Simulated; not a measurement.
**Zn₈O₇: geometry relaxation (part 3 of 3)**

Zn₈O₇ (defect cell, 15 atoms in the cell); DFT HSE06, scalar-relativistic, plane waves, PAW, no spin polarisation; cutoff 420 eV, 2×2×2 k-mesh, Gaussian smearing of 0.01 eV. The structure derives from a Materials Project entry. It belongs to a series of runs on one base structure; here: O vacancy (site b), charge +0, atoms relaxed at the host's cell.

Geometry of the input (Å; fractional positions):
```
0.0000  0.0000  -5.2221
6.4990  0.0000  0.0000
-3.2495  -5.6283  0.0000
Zn 0.4863  0.1627  0.3287
Zn 0.5001  0.6667  0.3333
Zn 0.5001  0.1667  0.8333
Zn 0.5001  0.6667  0.8333
Zn 0.0178  0.8418  0.1590
Zn 0.0084  0.3299  0.1600
Zn 0.0001  0.8333  0.6667
Zn 0.0000  0.3352  0.6655
O  0.1196  0.6667  0.3333
O  0.1196  0.1667  0.8333
O  0.1196  0.6667  0.8333
O  0.6196  0.8333  0.1667
O  0.6196  0.3333  0.1667
O  0.6196  0.8333  0.6667
O  0.6196  0.3333  0.6667
```

## Output, continued
```
  k-point 2: bands = ["-13.4228", "-13.3249", "-13.0481", "-13.0022", "-12.8756", "-12.8427", "-12.8040", "-1.3816", "-1.2613", "-1.2290", "-1.1663", "-1.1623", "-1.1025", "-1.0562", "-1.0452", "-1.0113", "-0.9453", "-0.9379", "-0.9115", "-0.8471", "-0.8316", "-0.7890", "-0.7528", "-0.7333", "-0.6852", "-0.6587", "-0.6286", "-0.6088", "-0.5182", "-0.4911", "-0.4839", "-0.4137", "-0.4018", "-0.3992", "-0.3530", "-0.3141", "-0.2528", "-0.2197", "-0.1809", "-0.1423", "-0.1152", "0.0119", "0.0217", "0.0693", "0.1621", "0.2197", "0.2708", "1.0541", "1.3210", "1.5468", "1.5935", "1.7233", "2.2760", "2.5784", "2.6191", "2.6782", "2.8362", "3.0556", "3.2427", "3.4047", "4.0003", "4.0081", "4.1169", "4.1936", "4.5792", "4.5891", "4.9783", "5.1141", "6.4824", "9.1258", "11.1694", "12.0520", "12.1390", "12.9436", "14.3586", "14.7403", "15.0507", "15.2590", "15.3158", "15.6685", "15.9832", "16.3135", "16.7090", "17.0765"]
  k-point 7: bands = ["-13.1854", "-13.1631", "-13.1331", "-13.0128", "-12.9439", "-12.9374", "-12.9019", "-1.4021", "-1.3533", "-1.2980", "-1.2382", "-1.2142", "-1.2098", "-1.1512", "-1.1031", "-1.0899", "-1.0573", "-1.0513", "-1.0057", "-0.9978", "-0.8711", "-0.8440", "-0.8319", "-0.8292", "-0.7712", "-0.7502", "-0.6860", "-0.6462", "-0.6448", "-0.6135", "-0.5844", "-0.5072", "-0.4504", "-0.3940", "-0.3627", "-0.3046", "-0.3022", "-0.2694", "-0.1809", "-0.0834", "-0.0599", "-0.0548", "-0.0026", "0.0259", "0.0688", "0.0894", "0.1107", "1.0650", "1.5958", "1.7678", "1.9709", "2.1105", "2.4950", "2.7811", "2.9204", "3.1772", "3.2674", "3.3317", "3.7399", "4.0863", "4.1730", "4.2119", "4.2345", "4.2880", "4.3319", "4.5335", "4.5641", "4.6193", "6.6692", "10.2957", "10.4015", "11.6560", "12.1777", "13.1697", "13.5833", "13.8129", "14.0388", "15.4951", "15.8688", "16.3855", "16.4414", "16.4527", "16.9628", "17.0649"]
--- Relaxed structure (5 steps of the walk, 5 accepted, 0 SCFs on fresh bases) ---
  F+E_penalty+E_count = -30524.76992100 eV   max|allowed force component| = 1.742e-2 eV/Å
  atoms:
    - { symbol: Zn, position: [0.4607430377765555, 0.16679472107803128, 0.33207370719203705] }
    - { symbol: Zn, position: [0.5045839307288794, 0.6662894340193757, 0.3306266336757225] }
    - { symbol: Zn, position: [0.5048247040700112, 0.16802478970131351, 0.8325403655446851] }
    - { symbol: Zn, position: [0.5046502550608831, 0.6663103612974569, 0.8327134464793865] }
    - { symbol: Zn, position: [0.006876444181880977, 0.8539116106028244, 0.17562322001968075] }
    - { symbol: Zn, position: [0.006605012211183558, 0.323822437081254, 0.1749645331469301] }
    - { symbol: Zn, position: [0.004124399746316253, 0.8334719741808325, 0.6655690885821918] }
    - { symbol: Zn, position: [0.006513793817103565, 0.3232561687364442, 0.6452049617014901] }
    - { symbol: O, position: [0.12004285039067965, 0.6650365027710411, 0.32826878280356] }
    - { symbol: O, position: [0.12024916111083825, 0.17065905169730902, 0.8338476789769008] }
    - { symbol: O, position: [0.12003451116719495, 0.6646361585358769, 0.8339826568401937] }
    - { symbol: O, position: [0.623110993871466, 0.8407169197509937, 0.16887030074579393] }
    - { symbol: O, position: [0.6227774844323595, 0.3300075689567603, 0.16894392976463385] }
    - { symbol: O, position: [0.6221087521469699, 0.8334147751430261, 0.6652392480725886] }
    - { symbol: O, position: [0.6228216980876776, 0.33002507194746067, 0.6581759430542053] }
```

## Trajectory as extended XYZ (Å, eV, eV/Å), 5 frames, from step=1 to step=5
```
15
Lattice="0.0000 0.0000 -5.2221 6.4990 0.0000 0.0000 -3.2495 -5.6283 0.0000" Properties=species:S:1:pos:R:3:forces:R:3 step=1 energy=-30524.53985
Zn   -0.0105   -1.8501   -2.5393    0.0605  -0.1404   0.4122
Zn    3.2495   -1.8761   -2.6115    0.0249  -0.0134  -0.1287
Zn   -1.6248   -4.6903   -2.6115   -0.0405   0.0297  -0.1218
Zn    1.6248   -4.6903   -2.6115    0.0352   0.0153  -0.2042
Zn    4.9542   -0.8951   -0.0931    0.3036  -1.2476   0.4727
Zn    1.6243   -0.9008   -0.0436   -0.4895  -0.8223   0.2656
Zn    3.2495   -3.7522   -0.0004    0.0835   0.2362   0.1318
Zn    0.0159   -3.7457   -0.0002   -0.2027   0.7281  -0.0527
O     3.2495   -1.8761   -0.6246    0.1592   0.2858   0.0988
O    -1.6248   -4.6903   -0.6246    0.2223   0.3058  -0.0158
O     1.6248   -4.6903   -0.6246   -0.1181   0.4094  -0.0918
O     4.8743   -0.9381   -3.2357    0.0472   0.0822  -0.4249
O     1.6248   -0.9381   -3.2357   -0.0906   0.0098  -0.2604
O     3.2495   -3.7522   -3.2357   -0.0148  -0.0629  -0.0001
O     0.0000   -3.7522   -3.2357    0.0199   0.1842  -0.0808
15
Lattice="0.0000 0.0000 -5.2221 6.4990 0.0000 0.0000 -3.2495 -5.6283 0.0000" Properties=species:S:1:pos:R:3:forces:R:3 step=2 energy=-30524.69964
Zn   -0.0073   -1.8509   -2.4871    0.0532  -0.1295   0.2187
Zn    3.2512   -1.8684   -2.6213    0.0107  -0.0024  -0.0934
Zn   -1.6193   -4.6875   -2.6174   -0.0131   0.0153  -0.0867
Zn    1.6218   -4.6888   -2.6163    0.0100   0.0092  -0.1209
Zn    4.9913   -0.9466   -0.0858    0.0477  -0.6575   0.3737
Zn    1.5738   -0.9404   -0.0500   -0.2139  -0.4381   0.2236
Zn    3.2519   -3.7439   -0.0051    0.0257   0.0908   0.0501
Zn    0.0135   -3.6854   -0.0179   -0.1181   0.3132  -0.0186
O     3.2477   -1.8596   -0.6243    0.1408   0.1057   0.0434
O    -1.6124   -4.6972   -0.6186    0.0871   0.2464  -0.0583
O     1.6151   -4.7048   -0.6142   -0.0075   0.3157  -0.1225
O     4.8910   -0.9414   -3.2418    0.0430   0.0115  -0.3001
O     1.6105   -0.9417   -3.2434   -0.0708  -0.0135  -0.1552
O     3.2501   -3.7508   -3.2382   -0.0016  -0.0125   0.0248
O     0.0021   -3.7306   -3.2465    0.0068   0.1462   0.0210
15
Lattice="0.0000 0.0000 -5.2221 6.4990 0.0000 0.0000 -3.2495 -5.6283 0.0000" Properties=species:S:1:pos:R:3:forces:R:3 step=3 energy=-30524.76515
Zn    0.0002   -1.8635   -2.4197    0.0279  -0.0511   0.0508
Zn    3.2554   -1.8612   -2.6365   -0.0111  -0.0135   0.0095
Zn   -1.6138   -4.6862   -2.6335   -0.0066  -0.0012   0.0076
Zn    1.6203   -4.6894   -2.6354    0.0065   0.0064   0.0270
Zn    5.0010   -0.9886   -0.0526   -0.0902  -0.0783   0.1097
Zn    1.5386   -0.9784   -0.0396    0.0066  -0.0428   0.0718
Zn    3.2535   -3.7371   -0.0152   -0.0243  -0.0713  -0.0290
Zn    0.0056   -3.6279   -0.0328   -0.0134  -0.0362  -0.0155
O     3.2523   -1.8497   -0.6269    0.0585   0.0510   0.0075
O    -1.6032   -4.6954   -0.6242    0.0026   0.0708  -0.0091
O     1.6067   -4.7023   -0.6209    0.0486   0.1054  -0.0454
O     4.9160   -0.9543   -3.2483   -0.0365   0.0318  -0.1242
O     1.5919   -0.9526   -3.2457    0.0315   0.0240  -0.0745
O     3.2522   -3.7474   -3.2453    0.0032   0.0104   0.0118
O     0.0042   -3.7037   -3.2510   -0.0034  -0.0054   0.0022
15
Lattice="0.0000 0.0000 -5.2221 6.4990 0.0000 0.0000 -3.2495 -5.6283 0.0000" Properties=species:S:1:pos:R:3:forces:R:3 step=4 energy=-30524.76992
Zn    0.0049   -1.8690   -2.4061    0.0044   0.0039  -0.0042
Zn    3.2559   -1.8609   -2.6350   -0.0024  -0.0006   0.0005
Zn   -1.6134   -4.6858   -2.6363    0.0034  -0.0034   0.0058
Zn    1.6245   -4.6868   -2.6354   -0.0041   0.0012   0.0057
Zn    4.9789   -0.9885   -0.0359   -0.0039   0.0066  -0.0052
Zn    1.5360   -0.9848   -0.0345   -0.0016  -0.0050  -0.0008
Zn    3.2540   -3.7460   -0.0215   -0.0036   0.0044   0.0053
Zn    0.0042   -3.6314   -0.0340    0.0073  -0.0039  -0.0106
O     3.2554   -1.8476   -0.6269    0.0006  -0.0036  -0.0038
O    -1.6005   -4.6932   -0.6280   -0.0075   0.0021   0.0031
O     1.6095   -4.6939   -0.6268    0.0127   0.0000  -0.0036
O     4.9151   -0.9505   -3.2540    0.0149  -0.0121   0.0059
O     1.5957   -0.9509   -3.2522   -0.0173  -0.0045  -0.0009
O     3.2547   -3.7442   -3.2487    0.0037  -0.0028   0.0041
O     0.0061   -3.7044   -3.2525   -0.0068   0.0174  -0.0010
15
Lattice="0.0000 0.0000 -5.2221 6.4990 0.0000 0.0000 -3.2495 -5.6283 0.0000" Properties=species:S:1:pos:R:3:forces:R:3 step=5 energy=-30524.76992
Zn    0.0049   -1.8690   -2.4061    0.0044   0.0040  -0.0043
Zn    3.2559   -1.8609   -2.6350   -0.0024  -0.0006   0.0005
Zn   -1.6134   -4.6858   -2.6363    0.0034  -0.0034   0.0058
Zn    1.6245   -4.6868   -2.6354   -0.0041   0.0012   0.0057
Zn    4.9789   -0.9885   -0.0359   -0.0037   0.0066  -0.0054
Zn    1.5360   -0.9848   -0.0345   -0.0016  -0.0049  -0.0008
Zn    3.2540   -3.7460   -0.0215   -0.0036   0.0045   0.0053
Zn    0.0042   -3.6314   -0.0340    0.0073  -0.0039  -0.0106
O     3.2554   -1.8476   -0.6269    0.0006  -0.0036  -0.0038
O    -1.6005   -4.6932   -0.6280   -0.0075   0.0021   0.0031
O     1.6095   -4.6939   -0.6268    0.0127   0.0000  -0.0036
O     4.9151   -0.9505   -3.2540    0.0149  -0.0121   0.0059
O     1.5957   -0.9509   -3.2522   -0.0173  -0.0045  -0.0010
O     3.2547   -3.7442   -3.2487    0.0037  -0.0028   0.0041
O     0.0061   -3.7044   -3.2525   -0.0068   0.0174  -0.0010
```

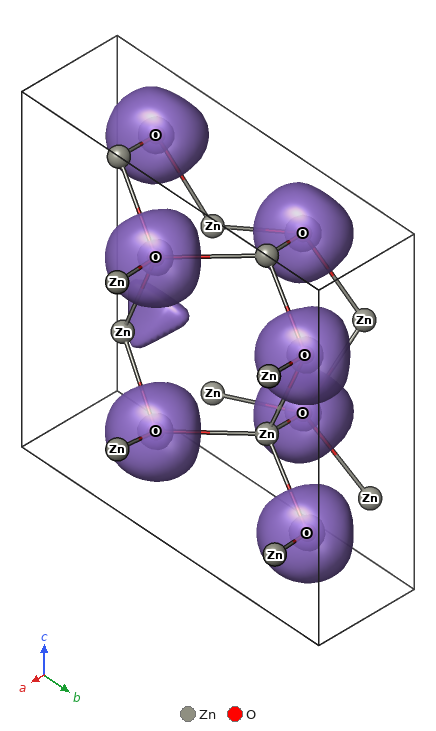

**Figure 1.** Isosurface of the ELF at 0.65 (purple), seen slightly off an axis. Only the valence region is drawn (cores and ρ < 0.01 e/Å³ removed). Sticks mark near contacts. The outline is the calculation cell. Values along some short contacts: Zn–O (1.98 Å): the ELF is about 0.25 at the midpoint. Zn–O (2.02 Å): the ELF is about 0.25 at the midpoint. The plotted fields are those of the smooth pseudo-waves, so they aren't physical inside the PAW spheres.

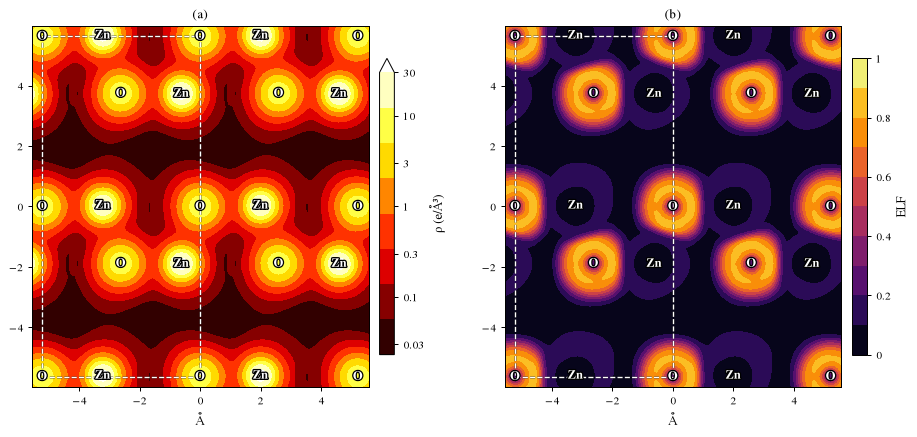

**Figure 2.** (a) valence pseudo-density; (b) electron localisation function on the (011) plane of the calculation cell. The plane passes through Zn and O nuclei. Zn–O (2.01 Å): the density is about 0.55 e/Å³ at the midpoint; the ELF is about 0.25 at the midpoint. Zn–O (2.01 Å): ρ is about 0.55 e/Å³ halfway; the ELF is about 0.25 at the midpoint. Away from the nuclei the density in this plane falls to 0.02 e/Å³ at its lowest.

## Results in brief

```json
{"quantity": "outcome", "value": "converged"}
{"quantity": "electrons treated", "value": "138"}
{"quantity": "free energy", "value": "−30524.7699 eV"}
{"quantity": "Fermi energy", "value": "7.897 eV"}
{"quantity": "gap on the k-point mesh", "value": "2.45 eV"}
{"quantity": "final volume", "value": "191.02 Å³"}
{"quantity": "largest force (length of the vector) at the end", "value": "0.020 eV/Å"}
{"quantity": "wall time", "value": "1.9 min (CPU time 12 min)"}
{"quantity": "peak memory", "value": "2.5 GiB"}
```

Hardware: 8 threads of Intel Xeon at 2.7 GHz. The machine was shared, and the program was a development build.
